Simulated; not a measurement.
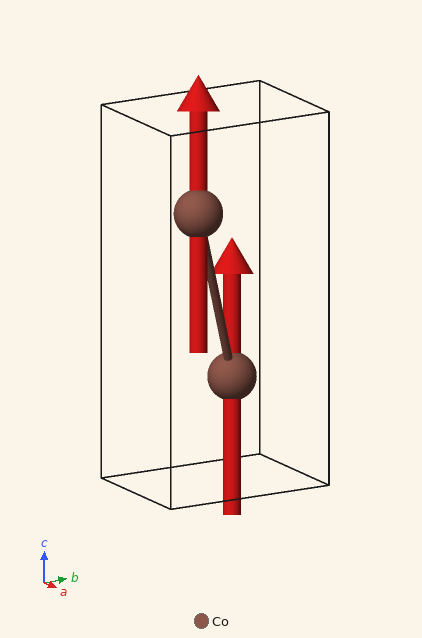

This ball-and-stick model is shown slightly off an axis. The edges of the simulation cell are marked. Arrows are the site magnetic moments above 0.25 μB; longer means larger, and red and blue are up and down (without spin-orbit coupling the axis itself is arbitrary).

This is the state reached for Co. Method used: DFT PBEsol, scalar-relativistic, plane waves, PAW. It ran with a plane-wave cutoff of 420 eV, 18×18×8 k-mesh, Gaussian smearing of 0.15 eV, collinear spins.

> What do the arrows say about the order?

Ferromagnetic (within this cell). Site moments: 2 Co +1.6 μB. The net spin moment of the whole cell is 3.2 μB.

The initial geometry was a structure as deposited in the Crystallography Open Database. The cell was then strained or its atoms displaced on purpose. It went into a calculation with the program.

At this level of theory the cell isn't at rest (force components up to 0.8 eV/Å), so its distances can differ from those at equilibrium, the more so the softer the solid, and its magnetic state may change on relaxation.

Run time: the PBEsol single point behind this (2 atoms in its input) took 1.9 min of wall time on one thread of Arm Neoverse V1, with a peak memory of 1.1 GiB. Command: `dft run input.yaml --threads 1 --pin off --max-ram 2560MiB --backend cpu --events-out ev --progress --plain --runs-dir out`. The host was shared, so the time is rough. The program was a development build.
